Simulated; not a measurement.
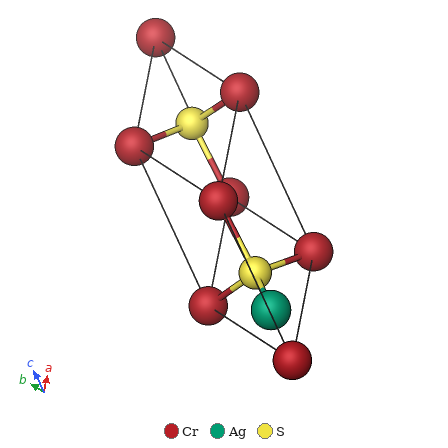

System: CrAgS₂, space group R3m (No. 160). The picture shows the cell.

Structure:
```xyz
4
Lattice="1.7487 1.0096 6.8270 -1.7487 1.0096 6.8270 0.0000 -2.0192 6.8270" Properties=species:S:1:pos:R:3 pbc="T T T"
Cr    0.0000    0.0000    0.0000
Ag    0.0000    0.0000    3.1950
S     0.0000    0.0000    5.5565
S     0.0000    0.0000   15.0351
```

Input of one of the runs behind the figure:
```
crystal:
  lattice:
    - [1.7486984309, 1.0096115098, 6.827]
    - [-1.7486984309, 1.0096115098, 6.827]
    - [0.0, -2.0192230197, 6.827]
  atoms:
    - { symbol: Cr, position: [0.0, 0.0, 0.0], spin: 3.0 }
    - { symbol: Ag, position: [0.156, 0.156, 0.156] }
    - { symbol: S, position: [0.2713, 0.2713, 0.2713] }
    - { symbol: S, position: [0.7341, 0.7341, 0.7341] }
basis:
  ecutwfc: 420
kpoints:
  mp_grid: { grid: [12, 12, 12] }
hamiltonian:
  xc: pbe
scf:
  occupations: { method: gaussian, width: 0.02 }
output:
  forces: true
  stress: true
  eigenvalues: true
  populations: true
  write_density: true
  write_potential: true
  elf: true
  volumetric_format: npy
magnetization:
  spin_polarized: true
relax:
  adjacent_minimum: "off"
  f_tol: 0.01
  max_steps: 60
  cell: { stress_tol: 0.05 }
```

Command:
```bash
dft run input.yaml --threads 1 --pin off --max-ram 2560MiB --backend cpu --events-out ev --progress --plain --runs-dir out
```

How it was computed, with an electronic-structure code: several magnetic starts of one crystal ranked with cell and atoms relaxed in each order, signs over the magnetic atoms (u up, d down); plane-wave DFT of a periodic cell. Level: PBE.

cell charge 0 e; exact exchange fraction 0; potentials PAW default; wave cutoff 420 eV; k mesh 12x12x12; occupation rule Gaussian; occupation width 0.02 eV.

What does the calculation give for the energy above the lowest of each magnetic start? The cases: non-magnetic; ferromagnetic.

Among these starts the lowest is ferromagnetic; non-magnetic is 220 meV/atom higher. The largest site moment, in μB, is 0.000 for non-magnetic and 2.672 for ferromagnetic. The final order is non-magnetic for non-magnetic and ferromagnetic for ferromagnetic.

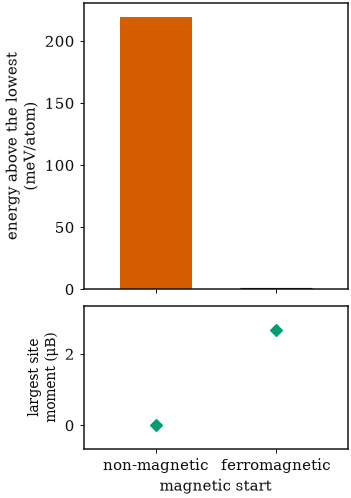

Timing: of two timed runs behind this (PBE cell relaxation; inputs of 4 atoms), the shorter needed 7.4 min of wall time and the longer 11 min, on one thread of Arm Neoverse V1. The hosts were shared, so the times are rough. The program was a development build.
